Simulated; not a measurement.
System: Al, space group P6_3/mmc (No. 194).

The given structure:
```
CELL_PARAMETERS angstrom
2.81246 0.00000 0.00000
-1.40623 2.43566 0.00000
0.00000 0.00000 4.86685
ATOMIC_POSITIONS crystal
Al 0.66667 0.33333 0.75000
Al 0.33333 0.66667 0.25000
```

Calculation: biaxial strain in the xy plane and strain along z of a crystal, fractional coordinates fixed, by plane-wave density functional theory with PAW datasets, free energies less that of the undisturbed cell, pressure positive in compression. Level: r2SCAN, no spin polarisation.

- wave cutoff: 500 eV
- k mesh: 18×18×10
- occupations: Gaussian
- smearing width: 0.15 eV
- k shift: (0, 0, 0) (mesh steps)
- start: as given

Predict the map of the energy change and pressure over strain zz and strain xx = yy. The grid: strain zz −0.05, −0.025, 0, 0.025, 0.05 ; strain xx = yy −0.05, −0.025, 0, 0.025, 0.05.

At the origin a neighbouring grid point lies 8 meV/atom lower, so the given structure isn't at the minimum of this landscape. The energy change is least, −9 meV/atom, at strain zz of −0.05 and strain xx = yy of 0 (and at symmetry-related or equal points), and largest, 121 meV/atom, at strain zz of 0.05 and strain xx = yy of 0.05. Near the origin the softest direction lies along strain zz, turned by about 15° so that strain xx = yy takes the opposite sign; the curvature across the valley is 5.4 times that along it. The pressure is least, −10.58 GPa, at strain zz of 0.05 and strain xx = yy of 0.05, and largest, 13.36 GPa, at strain zz of −0.05 and strain xx = yy of −0.05.

Energy change (meV/atom); rows strain xx = yy, columns strain zz:
```
        -0.05  -0.025   0  0.025  0.05
 -0.05     61      47  44     49    61
-0.025      9       1   4     14    31
     0     -9      -8   0     15    37
 0.025     -3       8  23     44    69
  0.05     25      42  65     92   121
```

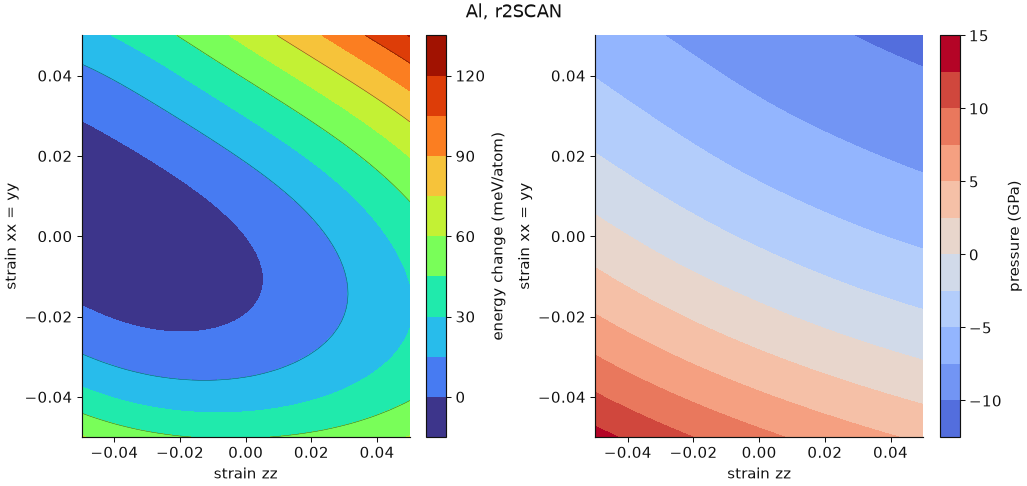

Caveats: reference crystal is not relaxed.

Cost: 25 of the runs behind this (r2SCAN single point; inputs of 2 atoms) took 7.3 to 18 s of wall time each (median 15 s), on one thread of Arm Neoverse V1 or Intel Xeon at 2.5 GHz (Skylake/Cascade Lake). Launch command: `dft run input.yaml --threads 1 --pin off --max-ram 2560MiB --backend cpu --events-out ev --progress --plain --runs-dir out`. The hosts were shared, so the times are rough. The program was a development build.
